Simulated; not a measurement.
System: PbClF, space group P4/nmm (No. 129).

Input file:
```
crystal:
  lattice:
    - [4.106, 0.0, 0.0]
    - [0.0, 4.106, 0.0]
    - [0.0, 0.0, 7.23]
  atoms:
    - { symbol: Pb, position: [0.5, 0.0, 0.8] }
    - { symbol: Pb, position: [0.0, 0.5, 0.2] }
    - { symbol: Cl, position: [0.5, 0.0, 0.35] }
    - { symbol: Cl, position: [0.0, 0.5, 0.65] }
    - { symbol: F, position: [0.5, 0.5, 0.0] }
    - { symbol: F, position: [0.0, 0.0, 0.0] }
hamiltonian:
  xc: pbe
  pseudopotentials: { kind: paw }
kpoints:
  mp_grid: { grid: [6, 6, 4] }
scf:
  occupations: { method: fixed }
phonons:
  method: dfpt
  dielectric: true
  rigid_motions: translations
```

Run as:
```bash
dft run input.yaml --threads 2 --pin off --max-ram 5632MiB --backend cpu --events-out ev --progress --plain --runs-dir out
```

How it was computed, with an electronic-structure code: Born effective charges by linear response at the zone centre, in units of the proton charge, Cartesian axes of the given cell; plane-wave DFT, no spin polarisation. Level: PBE.

```csv
setting,value
k mesh,6×6×4
occupations,fixed
potentials,built-in PAW
wave cutoff,420 eV
density cutoff,1680 eV
program settings,"xc grid level 2, xc grid task dfpt_response"
```

Predict the mean Born effective charge of each atom. The cases: Pb 1; Pb 2; Cl 1; Cl 2; F 1; F 2.

Pb 1 and Pb 2 share the largest size, 3.60 e, and the charges add up to 0.00 e. Cl 1 and Cl 2 are equally anisotropic; for Cl 1: its diagonal components run from −1.95 to −1.36 e.

```csv
atom,mean Born effective charge (e),Born charge xx (e),Born charge zz (e)
Pb 1,3.60,3.753,3.298
Pb 2,3.60,3.753,3.298
Cl 1,-1.76,-1.953,-1.362
Cl 2,-1.76,-1.953,-1.362
F 1,-1.85,-1.800,-1.937
F 2,-1.85,-1.800,-1.937
```

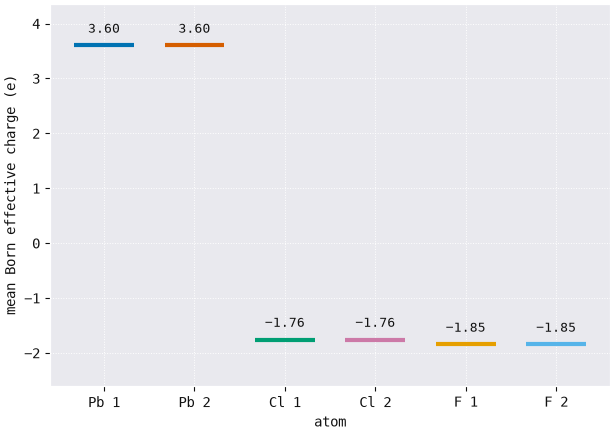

Keep in mind: spin-orbit coupling left out, heavy elements.

The PBE phonon run behind this took 6 min on 2 threads of Intel Xeon at 2.5 GHz (Skylake/Cascade Lake), with a peak memory of 1.3 GiB. The host was shared, so the time is rough. The program was a development build.
